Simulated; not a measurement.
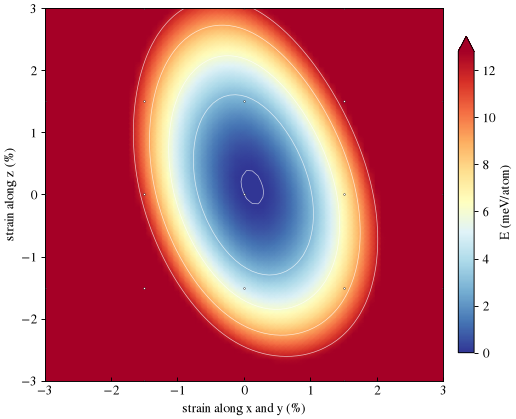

TiC (Fm-3m, No. 225; 2 atoms in the cell). 
- The cell is strained homogeneously, by one strain along x and y and another along z, with fractional coordinates fixed (x, y and z along the cube axes).
- First axis: strain along x and y. Second axis: strain along z.
- Grid: 5 × 5 points.
- Points are written as (first, second).
- Energies: meV/atom, counted from the lowest grid point.
- The reference cell is the one listed in the database, not relaxed at this level.
- Computed with DFT PBE, scalar-relativistic, plane waves, PAW. Settings: cutoff 420 eV, k-mesh 18×18×18, gaussian smearing 0.15 eV, no spin polarisation.

The picture shows a smooth colour map with a few white contour lines, dots at the grid points, one colour for all values above the top of the scale. Between grid points the surface is interpolated.

Q: Estimate the clamped-ion elastic constants that this map fixes.

A: With the cell volume of 20.3 Å³, the curvatures of the interpolated surface at its minimum give C₁₁ + C₂₂ + 2C₁₂ ≈ 1300 GPa, C₃₃ ≈ 510 GPa and C₁₃ + C₂₃ ≈ 240 GPa (clamped ions, Cartesian axes of the cell). A stretch of 1 % along z with free sides (kept equal in x and y) would change the in-plane lengths by about −0.19 %.
